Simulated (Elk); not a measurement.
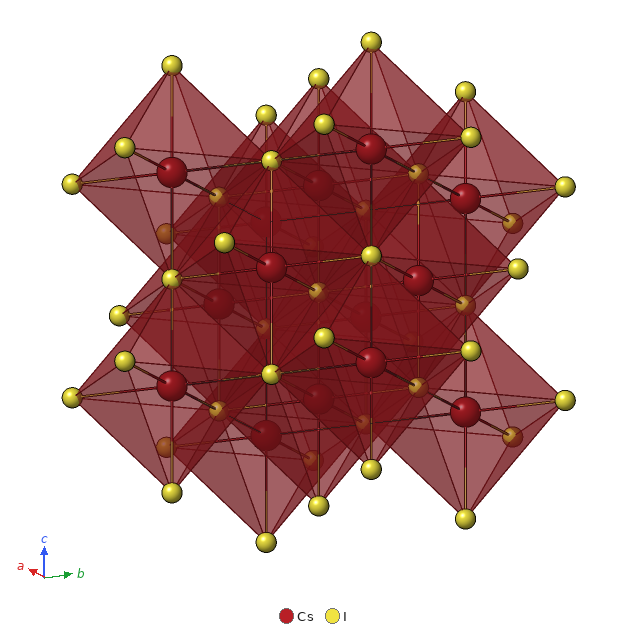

The figure gives a polyhedral picture of the atoms, viewed from a general direction. The wireframe shows the conventional unit cell. Some atoms of the next cells are drawn as well. Cell: a = 7.810 Å, b = 7.810 Å, c = 7.810 Å, α = 90.00°, β = 90.00°, γ = 90.00°.

The solid is CsI. Symmetry: Fm-3m (No. 225), face-centred cubic lattice. This arrangement goes by the name rock salt (NaCl type). With Z = 4, the cell contains 4 Cs, 4 I. The polyhedra are CsI6 octahedra; they share corners and edges. Cs bonds to six I in an octahedral arrangement at about 3.9 Å. Each I atom has six Cs in an octahedral arrangement at about 3.9 Å around it. The bonds build a three-dimensional framework.

The initial geometry was a structure listed in the Materials Project. Earlier steps of the study may have refined or changed the cell and positions. A calculation with Elk used it as input.

The Elk run behind this (2 atoms in its input) took 18 s (wall time) on one thread (processor not recorded).
